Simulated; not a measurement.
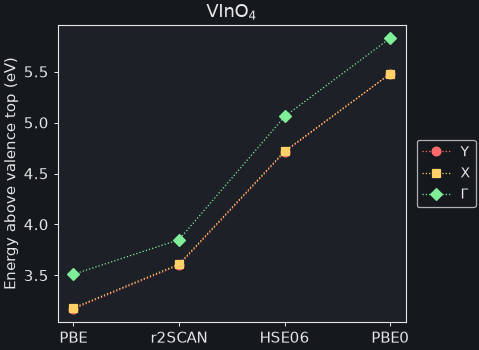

Lowest conduction level at each named k point, counted from the valence-band top at Y, by several methods on one cell of VInO4, space group Cmcm, 12 atoms in the primitive cell, relaxed with r2SCAN; a = 5.14 Å, b = 5.14 Å, c = 6.64 Å, α = 90.00°, β = 90.00°, γ = 112.03°. All runs are without spin-orbit coupling and carry no moments. In reduced coordinates of the cell that was run, Y is (−0.5, 0.5, 0) and X is (0.364, 0.364, 0). The cell is at 5 GPa in PBE.

> Does PBE0 shift these levels rigidly from PBE?

The shifts are +2.31 eV at Y, +2.30 eV at X and +2.32 eV at Γ, and at points that aren't plotted +2.32 eV (Z), +2.31 eV (S), +2.31 eV (R), +2.33 eV (T) and +2.30 eV (A): over the named points that both runs hold, a spread of 0.03 eV on a mean of 2.31 eV, so one shift describes them well.

> How do the methods rank at Y?

From low to high: PBE 3.17, r2SCAN 3.60, HSE06 4.71, PBE0 5.48 eV.

| method | program | Y (eV) | X (eV) | Γ (eV) |
| --- | --- | --- | --- | --- |
| PBE | unnamed code | 3.17 | 3.18 | 3.51 |
| r2SCAN | unnamed code | 3.60 | 3.61 | 3.85 |
| HSE06 | unnamed code | 4.71 | 4.72 | 5.06 |
| PBE0 | unnamed code | 5.48 | 5.48 | 5.83 |

Settings. PBE: built-in PAW set, 6×6×4 k mesh, 420 eV cutoff, Fermi-Dirac smearing of 0.02 eV. r2SCAN: built-in PAW set, 6×6×4 k mesh, 500 eV cutoff, fixed occupations. HSE06: built-in PAW set, 4×4×2 k mesh, 420 eV cutoff, fixed occupations. PBE0: built-in PAW set, 4×4×2 k mesh, 420 eV cutoff, fixed occupations.

The cell comes from a database of computed structures, and whether it is the stable form of this composition wasn't checked. r2SCAN, HSE06 and PBE0: the PAW data sets were made with another functional. LDA, GGA and most meta-GGA functionals understate gaps. HSE06 and PBE0: the k mesh is coarse, so the values aren't converged, least of all with exact exchange. In reduced coordinates of the cell that was run, Z is (0, 0, 0.5), S is (0, 0.5, 0), R is (0, 0.5, 0.5), T is (−0.5, 0.5, 0.5) and A is (0.364, 0.364, 0.5).

Wall times with 12 atoms in the input: r2SCAN single point, 6.4 s; PBE band structure, 9.2 s; HSE06 single point, 63 s; PBE0 single point, 69 s. They ran on one NVIDIA H100 GPU, with 2 threads of AMD EPYC 7R13 (Zen 3). The times give a sense of scale, and aren't a controlled comparison. The hosts were shared with other jobs. The program was a development build.
